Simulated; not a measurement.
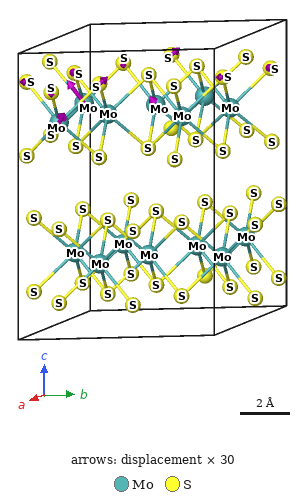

This is a relaxation of a defect cell of composition Mo14S27 (cell charge −1). The starting structure is drawn; purple arrows show the displacements, 30 times their true length.

A ball-and-stick model of the cell of the calculation, seen slightly off an axis.

Case: S vacancy (site f), charge -1, atoms relaxed at the host's cell.

The calculation used an electronic-structure code, DFT LDA, scalar-relativistic, plane waves, PAW. Set-up: plane-wave cutoff 420 eV; k-point mesh 2 × 2 × 2; occupations gaussian; smearing width 0.01 eV; collinear spin; atoms relaxed in a fixed cell; force threshold 0.025 eV/Å; at most 45 steps.

What did the optimiser do to the structure, and how much energy did it gain?

Answer. The atom that moves furthest is a Mo atom (0.041 Å along [0 −1 1]). By element the largest moves are Mo 0.041 Å, S 0.017 Å. The cell stays as it was. Some distances before and after: Mo–Mo 3.047 → 3.085 Å, Mo–S 2.403 → 2.374 Å, Mo–Mo 3.042 → 3.064 Å, Mo–S 2.343 → 2.365 Å. After 2 accepted moves (3 points after the start) the energy has fallen by 27.1 meV per cell of the calculation. The largest force component goes from 0.67 to 0.02 eV/Å. 1 step only repeated the SCF at the same geometry. Cost: 5.4 min on 4 threads of Intel(R) Xeon(R) Processor @ 2.70GHz (shared host), peak memory 4.1 GiB.

Limits of the set-up: the k-point mesh may be coarse for a cell with partly filled bands; the periodic images lie only 8.3 Å apart, so the values are limited by the cell's size; the cell is charged, on a uniform background, and energies carry no finite-size correction.
